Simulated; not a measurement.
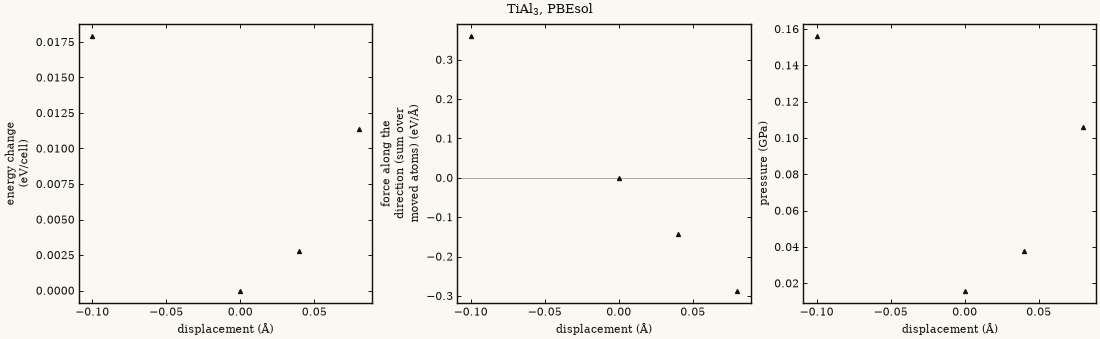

The plot gives the computed energy change, force along the direction (sum over moved atoms) and pressure against displacement for TiAl₃, space group Pmm2 (No. 25).

The given structure:
```xyz
4
Lattice="2.7814 0.0000 0.0000 0.0000 4.6711 0.0000 0.0000 0.0000 4.8934" Properties=species:S:1:pos:R:3 pbc="T T T"
Ti    0.0000    2.3355    0.7984
Al    1.3907    2.3355    3.2494
Al    1.3907    0.0000    1.6300
Al    0.0000    0.0000    4.1089
```

Calculation: one atom of a crystal moved along a line, all else fixed, by plane-wave density functional theory with PAW datasets, free energies less that of the undisturbed cell, pressure positive in compression; scalar-relativistic. Level: PBEsol, no spin polarisation.

wave cutoff 420 eV; k mesh 18×10×10; occupations Gaussian; smearing width 0.15 eV; k shift (0, 0, 0) (mesh steps); start relaxed; moved atom 4; direction (0.7071, 0.7071, 0) (Cartesian unit vector).

The point at displacement −0.06 Å is left out of the plot. What does the calculation give there?

| displacement (Å) | energy change (eV/cell) | force along the direction (sum over moved atoms) (eV/Å) | pressure (GPa) |
| --- | --- | --- | --- |
| −0.06 | 0.0064 | 0.2141 | 0.066 |

Cost: 5 of the runs behind this (PBEsol single point; inputs of 4 atoms) took 28 to 78 s of wall time each (median 57 s), on one thread of Intel Xeon Platinum 8488C (Sapphire Rapids). Launch command: `dft run input.yaml --threads 1 --pin off --max-ram 2560MiB --backend cpu --events-out ev --progress --plain --runs-dir out`. The hosts were shared with other jobs. The program was a development build.
